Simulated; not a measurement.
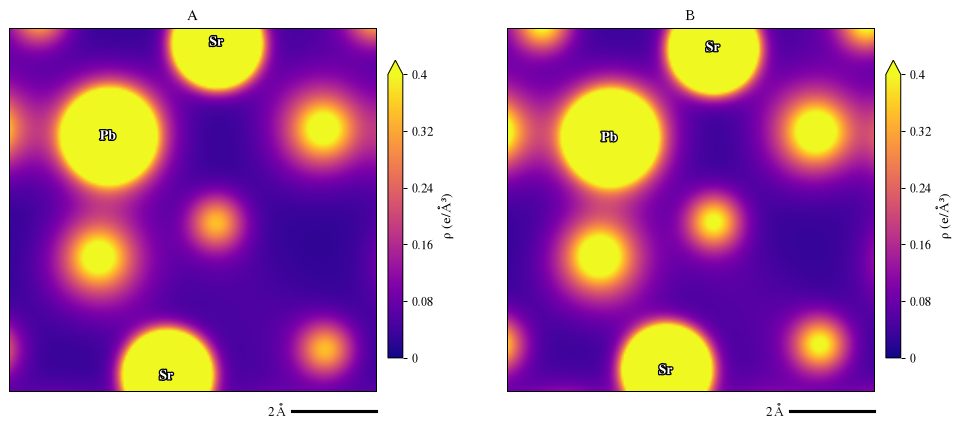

SrPb. The valence electron density of two cells that differ in size, on the (111) plane of each (indices in the axes of the calculation cell), at one length scale and on one colour scale: A has 35.4 Å³ an atom and B 32.0.

Space group Cmcm.

Theory: DFT PBEsol, scalar-relativistic, plane waves, PAW.

In a PAW calculation such maps are meaningful between the atoms, not at the nuclei.

The larger cell:

```xyz
4
Lattice="2.5164 -6.0981 0.0000 2.5164 6.0981 0.0000 0.0000 0.0000 4.6102" Properties=species:S:1:pos:R:3 pbc="T T T"
Sr    2.5164   -4.4632    3.4576
Sr    2.5164    4.4632    1.1525
Pb    2.5164   -1.0307    3.4576
Pb    2.5164    1.0307    1.1525
```

The smaller cell: a = 6.369 Å, b = 6.369 Å, c = 4.473 Å, α = 90.00°, β = 90.00°, γ = 135.13°.

Question: What changes from the larger cell to the smaller?

Answer: From the larger cell to the smaller, Sr–Pb goes from 3.43 to 3.28 Å, and the density at its midpoint from 0.12 to 0.14 e/Å³; the pressure goes from 0.0 to 4.0 GPa.

Of two timed runs behind this (inputs of 4 atoms), the shorter needed 3.4 min of wall time and the longer 5.7 min, on one thread of Arm Neoverse V1. For example: PBEsol cell relaxation, 5.7 min. The hosts were shared with other jobs. The program was a development build.
